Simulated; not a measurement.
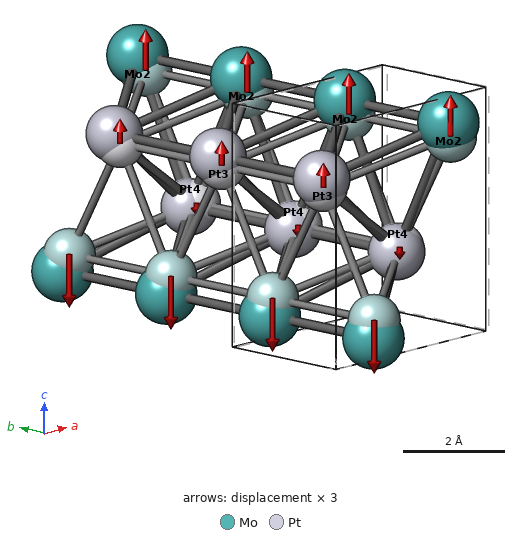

A symmetric starting cell of MoPt, drawn pale, and a changed version of it, drawn solid. The red arrows show how the atoms are displaced (without the part that the change of the cell carries along), magnified 3 times. Besides, the cell is strained by +2.0 % along b, +0.2 % along c, −1.9 % along a (volume +0.3 %). The picture is a ball-and-stick view of the cell of the calculation, repeated 1 × 3 × 1 with one cell outlined, seen from a free direction.

Theory: DFT PBE, scalar-relativistic, plane waves, PAW. (plane-wave cutoff 420 eV; k-point mesh 10 × 16 × 8; occupations gaussian; smearing width 0.1 eV; no spin polarisation)

How are the atoms displaced, and what does the calculation give?

Atoms are displaced by up to 0.37 Å (root mean square over those that move 0.25 Å) relative to the cell. No relaxation follows. The starting cell wasn't computed here and needn't be at equilibrium, so pressure and forces aren't due to the change alone. Some distances before and after: Mo–Pt 2.831 → 2.391 to 3.333 Å, Mo–Mo 2.754 → 2.397 Å, Pt–Pt 2.759 → 2.890 Å, Mo–Pt 2.763 → 2.781 to 2.843 Å. The space group (tolerance 0.01 Å) goes from Pmma (No. 51) to Pmm2 (No. 25). The pressure is 31.1 GPa (not all of it need come from the change, since the unchanged cell can be under pressure at this level too). The principal stresses (compression positive) are 41.2 GPa along c, 27.0 GPa along a, 25.0 GPa along b. The largest force is 8.5 eV/Å, on a Mo atom. The forces point straight back along the displacements (cosine −0.98).

Timing: the PBE single point behind this (4 atoms in its input) took 39 s (wall time) on one thread (processor not recorded). The program was a development build.
